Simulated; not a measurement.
## Band-structure calculation, with input and output: InGaP2

- system: InGaP2 (R3m, 4 atoms in the cell)
- method: DFT, PBE, plane waves, PAW, no spin polarisation

The structure derives from a Materials Project entry. The geometry comes from this level: r2SCAN (a point of a series of strains).

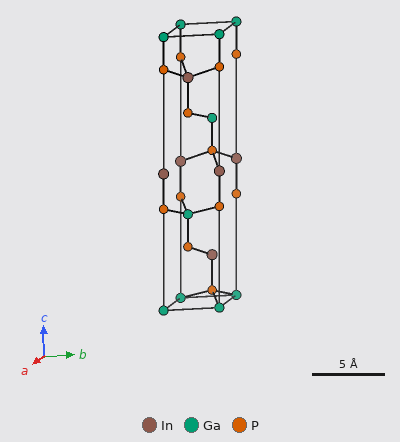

Fig. 1: The input geometry (ball-and-stick view of the cell 3 times as large as that of the calculation, set on its symmetry axes, seen slightly off an axis). Near neighbours in the crystal (not all of them lie inside the picture): In has 4 P at 2.50 to 2.55 Å; Ga has 4 P at 2.35 to 2.43 Å; P has 1 Ga at 2.35 Å and 3 In at 2.50 Å; P has 3 Ga at 2.43 Å and 1 In at 2.55 Å.

### Key numbers

| quantity | value |
| --- | --- |
| outcome | converged |
| space group (tolerance 0.01 Å) | R3m (160) |
| electrons treated | 36 |
| free energy | −10893.4044 eV |
| Fermi energy | 7.346 eV |
| band gap | 0.68 eV |
| pressure | 2.00 GPa |
| largest force (length of the vector) | 0.050 eV/Å |
| hardware | 4 threads of Arm Neoverse V1, 24 GiB of memory available, shared host |
| wall time | 5.4 s (CPU time 21 s) |
| peak memory | 0.45 GiB |

### Input file
```yaml
crystal:
  lattice:
    - [2.0074247516, 1.1589872207, 6.5848576661]
    - [-2.0074247516, 1.1589872207, 6.5848576661]
    - [0.0, -2.3179744415, 6.5848576661]
  atoms:
    - { symbol: In, position: [0.5005805722, 0.5005805722, 0.5005805722] }
    - { symbol: Ga, position: [0.0002204303, 0.0002204303, 0.0002204303] }
    - { symbol: P, position: [0.1193221809, 0.1193221809, 0.1193221809] }
    - { symbol: P, position: [0.6298758166, 0.6298758166, 0.6298758166] }
kpoints:
  mp_grid: { grid: [8, 8, 8] }
  band_path:
    path:
      - [0.0, 0.0, 0.0]
      - [-0.5, -0.5, -0.5]
      - [-0.5, -0.1873191962, -0.8126808038]
      - [-0.1873191962, 0.1873191962, -0.5]
      - [0.0, 0.0, -0.5]
      - [0.0, 0.3436595981, -0.3436595981]
      - [-0.3436595981, 0.0, -0.6563404019]
      - [-0.5, 0.0, -0.5]
    npoints: 1
hamiltonian:
  xc: pbe
scf:
  occupations: { method: fermi_dirac, width: 0.02 }
  n_extra_bands: 5
output:
  forces: true
  stress: true
  eigenvalues: true
  write_density: true
  write_potential: true
  elf: true
  volumetric_format: npy
```

Command:
```bash
dft run input.yaml --threads 4 --pin off --max-ram 4608MiB --backend cpu --events-out ev --progress --plain --runs-dir out
```

### Log
```
basis.fft_grid_basis auto: the FFT boxes are laid along the combinations [[1, -1, 0], [0, 1, 0], [0, -1, 1]] of the cell's own vectors, 4.015, 6.981 and 4.015 Å long. The dense box has 27×48×27 points. Along the cell's own vectors, as sized, it would have 48×48×48, 3.16 times as many. Of the 6 symmetry operations that the crystal satisfies within crystal.symmetry.tolerance (time reversal apart; of a slab, those that keep its plane) the dense box along the cell's own vectors carries 6, and the one as laid loses 4 of those. basis.fft_grid_basis: typed keeps the cell's own vectors: state it where this run's energies or levels are differenced outside the engine with another run's, or held beside a run that keeps those vectors. Those combinations have planes normal to reciprocal vector 3, as the cell's own vectors have. Each planar average written beside output.write_density, output.write_potential has a row for each plane of the box: 27. The volumetric files lie along those combinations, not along the cell's own vectors: a cube or XSF file states them, and fields.json those of NumPy files.
scf.n_extra_bands = 5 over 18 filled bands (N_el = 36.0): the run solves 23 bands
Engine: dft, aarch64-unknown-linux-gnu
Pseudopotentials: kind: paw
Pseudopotential: In, paw, valence charge 13, recommended cutoff 420 eV (normal), In.paw
Pseudopotential: Ga, paw, valence charge 13, recommended cutoff 420 eV (normal), Ga.paw
Pseudopotential: P, paw, valence charge 5, recommended cutoff 420 eV (normal), P.paw
Functional definition: PBE
  parameter kappa = 0.804
  parameter beta = 0.06672455060314922
  exchange = pbe_x(kappa = kappa, mu = beta*pi^2/3)
  correlation = pbe_c(beta = beta)
Crystal: 4 atoms, lattice volume = 91.921 Å³
Basis set: ecut = 420 eV, 1781 PW (Γ), FFT grids on a1−a2, a2, −a2+a3, exchange–correlation on 54×96×54 points (8 copies of the dense FFT grid, shifted against one another)
Bands: 23, of which v1, the nominal top of the filled ones, is band 18 counted from 1 (17 counted from 0)
Symmetry: 6 space group operations
Space group: R3m (ITA 160), of the structure as read, at distance tolerance 4.5e-5 Å
k-points: 65 of 512 (time reversal used)
Non-local potential: In, projectors of the file, l = 0: 2, l = 1: 2, l = 2: 2, l = 3: 2
Non-local potential: Ga, projectors of the file, l = 0: 2, l = 1: 2, l = 2: 3, l = 3: 1
Non-local potential: P, projectors of the file, l = 0: 2, l = 1: 2, l = 2: 2
PAW form: soft (Blöchl's): semilocal exchange-correlation on the pseudo side does not see the compensation charge
PAW one-centre angular grid: In, 590 points (default); XC on 64 Gauss nodes
PAW one-centre angular grid: Ga, 590 points (default); XC on 64 Gauss nodes
PAW one-centre angular grid: P, 110 points (default); XC on 64 Gauss nodes
Initial density: superposition of atomic densities (neutral atoms: chi_scale 0, normalization atom), corrected by the library's trained network
Initial wavefunctions: pseudopotential atomic-orbital guess
Functional: x = pbe(κ = 0.804, μ = 0.2195149727645171), c = pbe(β = 0.06672455060314922)
SCF iter   1: F=—  HF=-10893.409423 eV  |F-HF|=—  |Δ(HF+E_count)|=         —  Δρ=1.74e-3  dr2=6.50e-3  ethr=1.77e-3  ⟨swp⟩=7.3  Hψ=8110  notcnv=0
preconditioner: auto → Resta (q_TF=auto, 2.334 Å⁻¹)  ε∞=3.8  [insulator: Δε(μ)=0.711 eV  Ē_g=13.913 eV  σ=0.020 eV  W_gap=1.00  n_scr=22 (ndim 8)  ℏωp=23.2 eV  f_vac=0.017  D(μ)=0.00/eV (n_scr^D=0)  ε∞_Penn≈3.8]
SCF iter   2: F=—  HF=-10893.404540 eV  |F-HF|=—  |Δ(HF+E_count)|=   4.88e-3  Δρ=1.01e-3  dr2=1.26e-3  ethr=1.81e-5  ⟨swp⟩=2.5  Hψ=3512  notcnv=0  defer=64
SCF iter   3: F=—  HF=-10893.404329 eV  |F-HF|=—  |Δ(HF+E_count)|=   2.11e-4  Δρ=4.15e-4  dr2=2.84e-4  ethr=3.49e-6  ⟨swp⟩=2.0  Hψ=2711  notcnv=0  defer=64
SCF iter   4: F=—  HF=-10893.404360 eV  |F-HF|=—  |Δ(HF+E_count)|=   3.08e-5  Δρ=1.82e-4  dr2=4.59e-5  ethr=7.90e-7  ⟨swp⟩=2.0  Hψ=2583  notcnv=0  defer=64
SCF iter   5: F=—  HF=-10893.404387 eV  |F-HF|=—  |Δ(HF+E_count)|=   2.68e-5  Δρ=7.75e-5  dr2=8.01e-6  ethr=1.27e-7  ⟨swp⟩=3.0  Hψ=2687  notcnv=0  defer=64
SCF iter   6: F=—  HF=-10893.404398 eV  |F-HF|=—  |Δ(HF+E_count)|=   1.06e-5  Δρ=2.32e-5  dr2=7.34e-7  ethr=2.22e-8  ⟨swp⟩=2.0  Hψ=2643  notcnv=0  defer=64
SCF iter   7: F=-10893.404399 eV  HF=-10893.404399 eV  |F-HF|=2.33e-8  |Δ(HF+E_count)|=   1.18e-6  Δρ=6.77e-6  dr2=5.90e-8  ethr=2.78e-10  ⟨swp⟩=12.7  Hψ=12296  notcnv=0
SCF 1 converged in 7 iterations: F = -10893.404399 eV  dr2 = 5.90e-8
  greatest PAW one-centre occupation: 0.994 electrons in one spin orbital (limit 2), on the Ga atom at site 1 (counted from 0), in its partial waves of l = 2
NSCF: frozen V_eff on 8 k-points
SCF converged after 7 iterations
Free energy (F): -10893.404399 eV
Harris-Foulkes:  -10893.404399 eV  (|F-HF|=2.33e-8)
Internal energy: -10893.404399 eV  (E = F + TS)
E sigma→0 (E₀):  -10893.404399 eV
Fermi energy:    7.346059 eV
--- Per-component energies (eV) ---
  E_band       = -114.910077
  E_kinetic    = 499.153986
  E_local      = -3630.586189  (includes V_loc(G=0)·N_el)
  E_nonlocal   = 860.505473
  E_hartree    = 1583.264532
  E_xc         = -406.911368
  E_vxc        = -278.288001  (∫ρ·V_xc dr)
  E_paw        = -7284.050560  (= ΣΔE_a)
  E_vpaw       = -732.229186  (= ΣTr[D̂ρ^β])
  E_aug_tail   = -0.000080  (compensation charges beyond the density's cutoff)
  E_ewald      = -2514.780192
  E_smearing   = -0.000000  (= −TS)
  E_closure    = 0.000000  (closes the sum)
  Σ components = -10893.404399   (vs F -10893.404399, Δ=0.00e0)
--- Forces (eV/Å), atoms counted from 1 ---
  atom   1  In     0.00000000    -0.00000000     0.03437397
  atom   2  Ga     0.00000000     0.00000000    -0.05002718
  atom   3  P     -0.00000000    -0.00000000     0.01844880
  atom   4  P     -0.00000000     0.00000000    -0.00282081
  max |Σ_I F_I| component: 2.52e-5 eV/Å
--- Stress (GPa, compression-positive) ---
        1.968777       0.000000      -0.000000
        0.000000       1.968777      -0.000000
       -0.000000      -0.000000       2.052151
  P = ⅓ Tr σ = 1.9966 GPa (19.966 kbar)
--- Band table (eV; the first three rows and the last of 65) ---
  k-point 0: bands = ["-7.7532", "-7.6885", "-7.6885", "-7.6249", "-7.6249", "-7.2807", "-7.2171", "-7.2171", "-7.0665", "-7.0665", "-5.0081", "-3.1342", "0.7469", "5.7786", "5.7786", "6.7837", "6.9961", "6.9961", "7.6792", "8.6985", "10.7903", "10.7903", "10.8608"]
  k-point 1: bands = ["-7.7517", "-7.6939", "-7.6844", "-7.6267", "-7.6243", "-7.2866", "-7.2191", "-7.2062", "-7.0729", "-7.0652", "-4.8365", "-3.0216", "0.8505", "4.7136", "5.5871", "5.6951", "6.5825", "6.6656", "8.7275", "9.4780", "10.5774", "11.2599", "11.2758"]
  k-point 2: bands = ["-7.7503", "-7.7049", "-7.6751", "-7.6310", "-7.6222", "-7.3189", "-7.2047", "-7.1827", "-7.0865", "-7.0590", "-4.3485", "-2.7377", "1.0238", "3.3968", "4.0185", "5.2043", "5.8762", "6.0412", "9.2421", "10.0248", "10.4649", "11.9860", "12.2707"]
  k-point 64: bands = ["-7.7505", "-7.6877", "-7.6877", "-7.6241", "-7.6241", "-7.2881", "-7.2184", "-7.2184", "-7.0670", "-7.0670", "-4.4485", "-4.1190", "3.0471", "3.3753", "5.9914", "5.9914", "6.6131", "6.6131", "8.2091", "9.4286", "11.2689", "11.2689", "11.8268"]
```

### File rho_z.tsv
```
# z_ang	rho[e/angstrom^3]
# format = dft-planar-average/11
# lattice	2.007424752	1.158987221	6.584857666
# lattice	-2.007424752	1.158987221	6.584857666
# lattice	0.000000000	-2.317974441	6.584857666
# sites	4
# site	49	0.000000000	-0.000000000	9.888755455
# site	31	0.000000000	-0.000000000	0.004354506
# site	15	0.000000000	-0.000000000	2.357158733
# site	15	0.000000000	-0.000000000	12.442927799
0.000000	7.858829e-1
0.258553	6.937793e-1
0.517106	5.019376e-1
0.775659	3.416110e-1
1.034212	2.577062e-1
1.292764	2.268176e-1
1.551317	2.211510e-1
1.809870	2.294099e-1
2.068423	2.521952e-1
2.326976	2.942771e-1
2.585529	3.575814e-1
2.844082	4.348848e-1
3.102635	5.080628e-1
3.361188	5.530572e-1
3.619740	5.526010e-1
3.878293	5.073033e-1
4.136846	4.346430e-1
4.395399	3.576032e-1
4.653952	2.939211e-1
4.912505	2.521577e-1
5.171058	2.316970e-1
5.429611	2.270185e-1
5.688164	2.354750e-1
5.946716	2.672538e-1
6.205269	3.503694e-1
6.463822	5.085787e-1
6.722375	6.973016e-1
```

### File v_z.tsv
```
# z_ang	v_es[eV]	v_tot[eV]
# format = dft-planar-average/11
# xc	pbe
# density_cutoff_ev	1680
# datasets	In=:simpson_from_first_knot:soft	Ga=:simpson_from_first_knot:soft	P=:simpson_from_first_knot:soft
# lattice	2.007424752	1.158987221	6.584857666
# lattice	-2.007424752	1.158987221	6.584857666
# lattice	0.000000000	-2.317974441	6.584857666
# sites	4
# site	49	0.000000000	-0.000000000	9.888755455
# site	31	0.000000000	-0.000000000	0.004354506
# site	15	0.000000000	-0.000000000	2.357158733
# site	15	0.000000000	-0.000000000	12.442927799
0.000000	3.405306e0	-5.873388e0
0.258553	2.773950e0	-6.508524e0
0.517106	2.398641e0	-6.860286e0
0.775659	2.332586e0	-6.850242e0
1.034212	2.577005e0	-6.481969e0
1.292764	3.104708e0	-5.823998e0
1.551317	3.787230e0	-5.066415e0
1.809870	4.404168e0	-4.480867e0
2.068423	4.767078e0	-4.266727e0
2.326976	4.795683e0	-4.459473e0
2.585529	4.499258e0	-4.985475e0
2.844082	3.906743e0	-5.775390e0
3.102635	3.103616e0	-6.723670e0
3.361188	2.224873e0	-7.689271e0
3.619740	1.447358e0	-8.505870e0
3.878293	9.423683e-1	-9.005134e0
4.136846	8.172674e-1	-9.056399e0
4.395399	1.102554e0	-8.612663e0
4.653952	1.759519e0	-7.727570e0
4.912505	2.690729e0	-6.549007e0
5.171058	3.705346e0	-5.347985e0
5.429611	4.590571e0	-4.386738e0
5.688164	5.200389e0	-3.802122e0
5.946716	5.478581e0	-3.609519e0
6.205269	5.373430e0	-3.806022e0
6.463822	4.889656e0	-4.350780e0
6.722375	4.171821e0	-5.096193e0
```

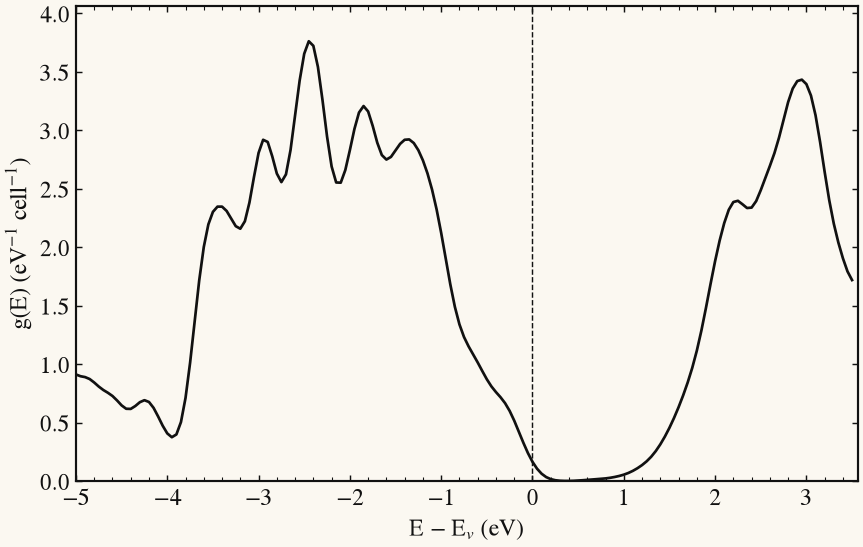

Fig. 2: Density of states (the curve is built from the levels of the k mesh with Gaussians 0.3 eV wide, which also blur the band edges), with energies from the valence-band top. There is a gap of 0.68 eV on the k-point mesh. Small ripples come from the finite k-point mesh.

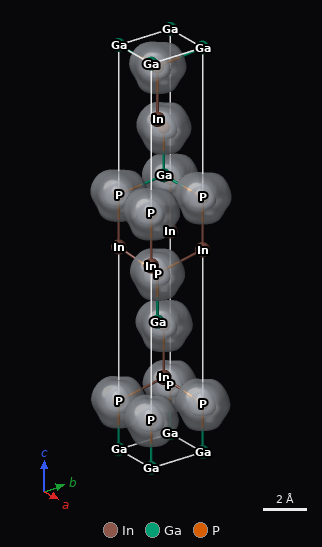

Fig. 3: Isosurface of the electron localisation function at 0.65 (grey), seen slightly off an axis. Only the valence region is drawn (cores and ρ < 0.01 e/Å³ removed). Sticks mark near contacts. The outline is the cell set on symmetry axes. Values along some short contacts: Ga–P (2.35 Å): the ELF is about 0.75 at the midpoint. In–P (2.50 Å): the ELF is about 0.55 at the midpoint. The plotted fields are those of the smooth pseudo-waves, so they aren't physical inside the PAW spheres.

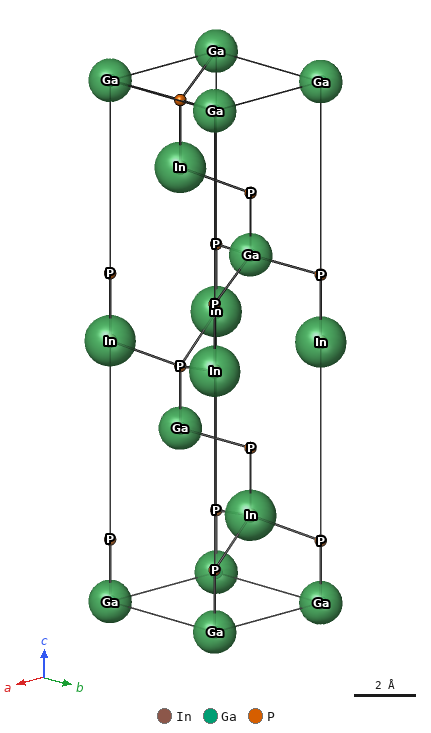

Fig. 4: Isosurface of the valence electron density at 1 e/Å³ (green), seen at an oblique angle. Sticks mark near contacts. The outline is the cell set on symmetry axes. At this value the density breaks into separate islands; it holds about 50 % of the electrons treated as valence (semicore included). It is pinched off along the Ga–P (2.35 Å), In–P (2.50 Å), Ga–P (2.43 Å) and In–P (2.55 Å) contacts. On the grid the lowest density along these lines, outside the cores, is 0.53 e/Å³ (Ga–P, 2.35 Å), 0.48 e/Å³ (In–P, 2.50 Å), 0.47 e/Å³ (Ga–P, 2.43 Å) and 0.45 e/Å³ (In–P, 2.55 Å).

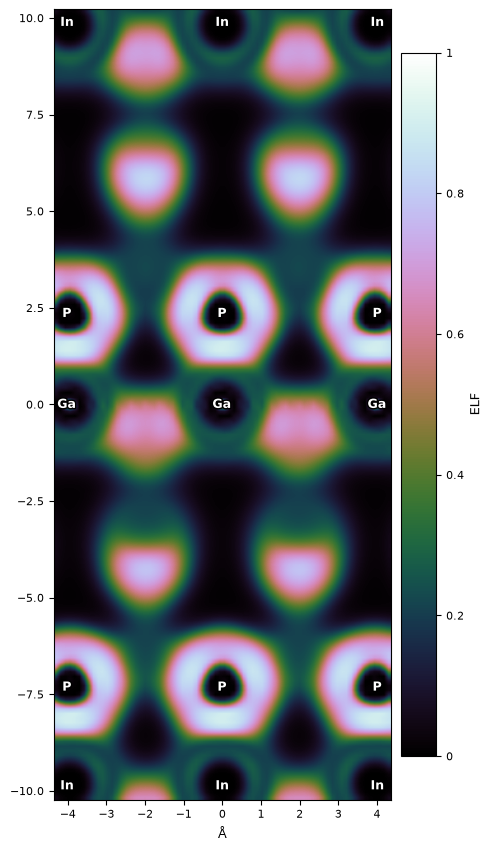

Fig. 5: ELF on the (010) plane of the conventional cell. The section cuts through In, Ga and P sites. Ga–P (2.35 Å): the ELF is about 0.75 at the midpoint. In–P (2.55 Å): the ELF is about 0.55 at the midpoint. The strong features right at Ga lie inside the PAW spheres (semicore, d or f shells) and say nothing about bonding.
